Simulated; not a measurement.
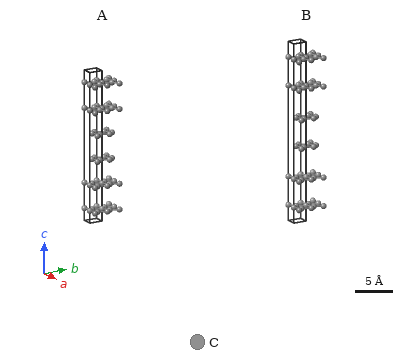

Two geometries of crystalline C (set up in R-3m), drawn at one scale. One is the start of a relaxation, the other its converged end. The picture is a ball-and-stick view of the conventional cell (3 times the calculation's cell), repeated 2 × 2 × 1 with one cell outlined, seen slightly off an axis. Lengths and directions refer to the drawn axes.

Computed with an electronic-structure code, Kohn-Sham DFT of a periodic cell, PBE with D3(BJ)-ATM, built-in PAW. (plane-wave cutoff 420 eV; k-point mesh 12 × 12 × 12; occupations fermi-dirac; smearing width 0.05 eV; no spin polarisation; cell and atoms relaxed; force threshold 0.01 eV/Å; at most 40 steps)

### Which of the two is the end point?

Structure A is the relaxed one. The run lets cell and atoms move. The largest moves relative to the cell, 0.12 Å, are those of C atoms. Cell: a = b 2.466 → 2.465 Å (0.0 %), c 24.848 → 20.871 Å (−16.0 %). Volume −16.1 %. The space group stays R-3m (No. 166). Over 7 accepted moves (11 points after the start) the energy falls by 13.8 meV per atom. The largest force component goes from 0.0053 to 0.00011 eV/Å. Pressure: −0.63 GPa at the start and −0.01 GPa at the end. The line search rejected the trial step at point 4 of the run, counted from 0. At 3 points the geometry stayed and the basis and grid were re-selected for the new cell (energy shift of 1.8 meV per atom at most each time).

The run behind this (4 atoms in its input) took 21 s of wall time on 2 threads of Intel Xeon 6975P-C (Granite Rapids), with a peak memory of 0.42 GiB. The command was `dft run input.yaml --threads 2 --pin off --max-ram 5632MiB --backend cpu --events-out ev --progress --plain --runs-dir out`. The host was shared with other jobs. The program was a development build.
